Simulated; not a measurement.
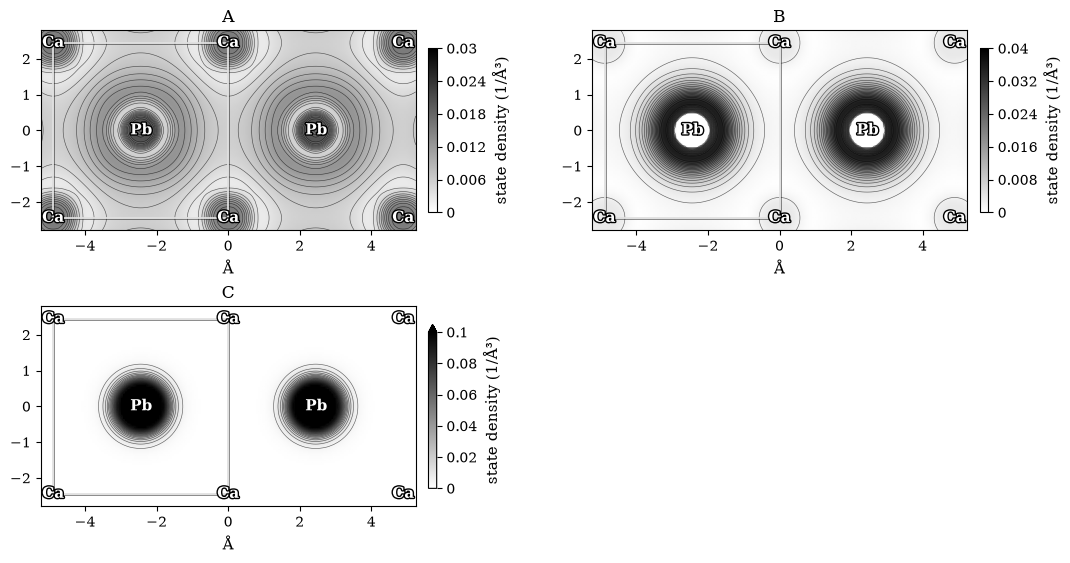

CaPb3: densities of the states in three energy windows, on the (010) plane of the conventional cell.

Space group Pm-3m. Spin-orbit coupling, left out here, splits and shifts the levels of such heavy elements, by tenths of an eV up to several eV.

Level of theory: DFT PBEsol, scalar-relativistic, plane waves, PAW.

In a PAW calculation such maps are meaningful between the atoms, not at the nuclei.

Question: The windows, about the Fermi level, are −17.1 to −16.6 eV, −11.2 to −6.4 eV and −2.9 to −1.4 eV. Which panel shows which?

Answer: Panel A: −2.9 to −1.4 eV, the middle third of the occupied valence band, mainly Pb 6p (90 %).
Panel B: −11.2 to −6.4 eV, a separate group of bands, mainly Pb 6s (80 %) and Pb 6p (15 %).
Panel C: −17.1 to −16.6 eV, a separate group of bands (semicore or deep states), mainly Pb 5d (over 95 %).
The characters are Löwdin shares on a minimal set of atomic orbitals. At the bottom of an sp band the diffuse p orbitals of such a set take a share of s-like charge between the atoms, so the p share there is overstated.

The run took 16 s on 1 thread of Arm Neoverse N1, with other jobs on the host, peak memory 0.39 GiB.
